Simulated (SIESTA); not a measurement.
# Bi: 7 runs along one coordinate

System: Bi (R-3m, 2 atoms in the cell).
Method: Kohn-Sham DFT of a periodic cell, PBE, PseudoDojo 0.4 standard, converted to PSML, no spin polarisation (SIESTA 5.4.2).

The 7 runs differ only in the geometry, by an even scaling of the cell at fixed fractional positions. The structure derives from an entry of the Crystallography Open Database.

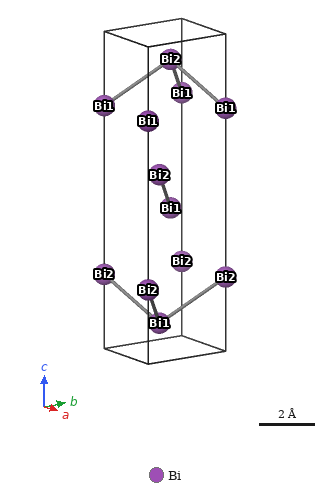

Figure 1. The structure of run 4 (ball-and-stick view of the cell 3 times as large as that of the calculation, set on its symmetry axes, seen slightly off an axis; atoms are numbered from 1 in the order of the input). An atom can appear more than once, as a periodic image.

**Input of run 4**
```
SystemName                      Bismuth
SystemLabel                     Bi
NumberOfSpecies                 1
NumberOfAtoms                   2
%block ChemicalSpeciesLabel
  1  83 Bi
%endblock ChemicalSpeciesLabel

LatticeConstant                 1.0 Ang
%block LatticeVectors
     2.2675000000     1.3091417354     3.9380000000
    -2.2675000000     1.3091417354     3.9380000000
     0.0000000000    -2.6182834708     3.9380000000
%endblock LatticeVectors
AtomicCoordinatesFormat         Ang
%block AtomicCoordinatesAndAtomicSpecies
     0.0000000000     0.0000000000     9.0495240000  1
     0.0000000000     0.0000000000     2.7644760000  1
%endblock AtomicCoordinatesAndAtomicSpecies

%block kgrid.MonkhorstPack
    7   0   0  0.0
    0   7   0  0.0
    0   0   7  0.0
%endblock kgrid.MonkhorstPack
XC.Functional                   GGA
XC.Authors                      PBE
PAO.BasisSize                   DZP
PAO.EnergyShift                 0.003 Ry
Mesh.Cutoff                     500 Ry
OccupationFunction              FD
ElectronicTemperature           0.05 eV
MaxSCFIterations                120
SCF.MustConverge                false
SCF.Mixer.Method                Pulay
SCF.Mixer.Weight                0.25
SCF.Mixer.History               8
SCF.DM.Tolerance                5.0e-05
SCF.H.Tolerance                 1.0e-03 eV
WriteForces                     true
Charge.Mulliken                 end
Charge.Hirshfeld                end
Charge.Voronoi                  end
SaveRho                         true
SaveElectrostaticPotential      true
%block PAO.Basis
  Bi 4
  n=6 0 2
    5.784 0.000
  n=6 1 2
    8.130 0.000
  n=5 2 2
    3.882 0.000
  n=6 2 1
    8.130
%endblock PAO.Basis
```

Command:
```bash
siesta < Bi.fdf > Bi.out 2>&1
```

Run 3 has the same physical settings and fractional positions; its lattice vectors (Å) are:
```
   2.252281    1.300355    3.911570
  -2.252281    1.300355    3.911570
   0.000000   -2.600711    3.911570
```

**Results, with one run withheld**

```csv
run,volume per atom (Å³),"free energy per atom, from the lowest run given (meV)",pressure (GPa),gap on the mesh (eV)
1,32.965,70.74,6.37,0.33
2,33.667,46.01,4.96,0.31
3,34.368,?,?,?
4,35.070,13.69,2.52,0.29
5,35.771,4.89,1.52,0.28
6,36.472,0.25,0.62,0.27
7,37.174,0.00,−0.23,0.26
```

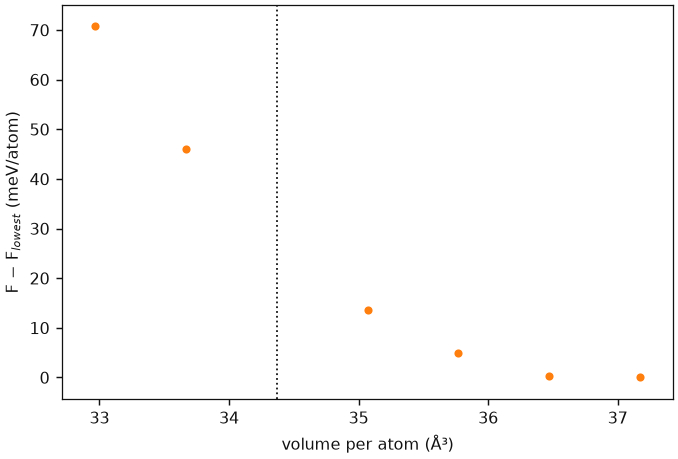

Figure 2. Free energy per atom of the runs given; the dotted line marks run 3.

What should run 3 give?

A cubic polynomial in V^(−2/3) (the Birch–Murnaghan form), fitted to the 6 runs given, misses them by at most 0.14 meV per atom. With x = V^(−2/3) − 0.09322 Å⁻², it reads F = 12.624 + 8616.5 x + 1.426e+06 x² − 2.078e+06 x³ (meV per atom). At run 3 it gives 27.24 meV per atom, and the run itself gives 27.17. The slope of the fit gives a pressure −dF/dV of 3.69 GPa there, and the run prints 3.68 GPa. The fit has its minimum at 36.903 Å³ per atom, where V d²F/dV² gives 45.4 GPa. Cell shape and fractional positions are held, so this is the stiffness under even scaling; the relaxed bulk modulus wasn't computed. The gap on the mesh goes, without turning, from 0.33 eV in run 1 to 0.26 eV in run 7; run 3 has 0.30 eV. These are gaps of this functional on this mesh, which can miss the band edges; they aren't the measured gap.

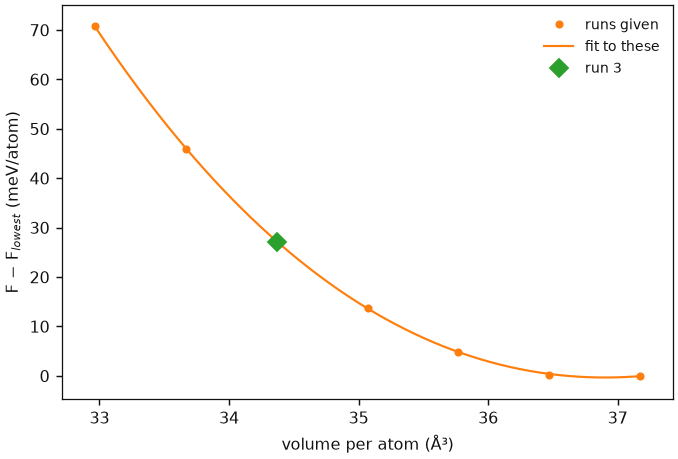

Figure 3. The fit and the withheld run.

**Some lines of the output (run 3)**
```
[...]
outcell: Cell volume (Ang**3)        :     68.7364
stepf: Fermi-Dirac step function
siesta: Etot    =     -4464.661739
siesta: FreeEng =     -4464.662980
        iscf     Eharris(eV)        E_KS(eV)     FreeEng(eV)     dDmax    Ef(eV) dHmax(eV)
siesta: E_KS(eV) =            -4464.7207
siesta: E_KS - E_eggbox =     -4464.7207
siesta: Etot    =     -4464.720716
siesta: FreeEng =     -4464.721746
siesta:         Fermi =      -4.092834
siesta: Cell volume =         68.736435 Ang**3
    Orbital volume contribution        =           2.436253 eV
```

Notes: Points of doubt noted for this run: mulliken charges mean little with such far-reaching orbitals. Spin–orbit coupling is left out, which matters for Bi. With a small basis of atomic orbitals these values can differ much from converged plane-wave results.

Cost: 7 timed runs behind this (PBE single point; inputs of 2 atoms) needed 19 to 24 s of wall time each (median 22 s), on one thread of Arm Neoverse V2. The hosts were shared, so the times are rough.
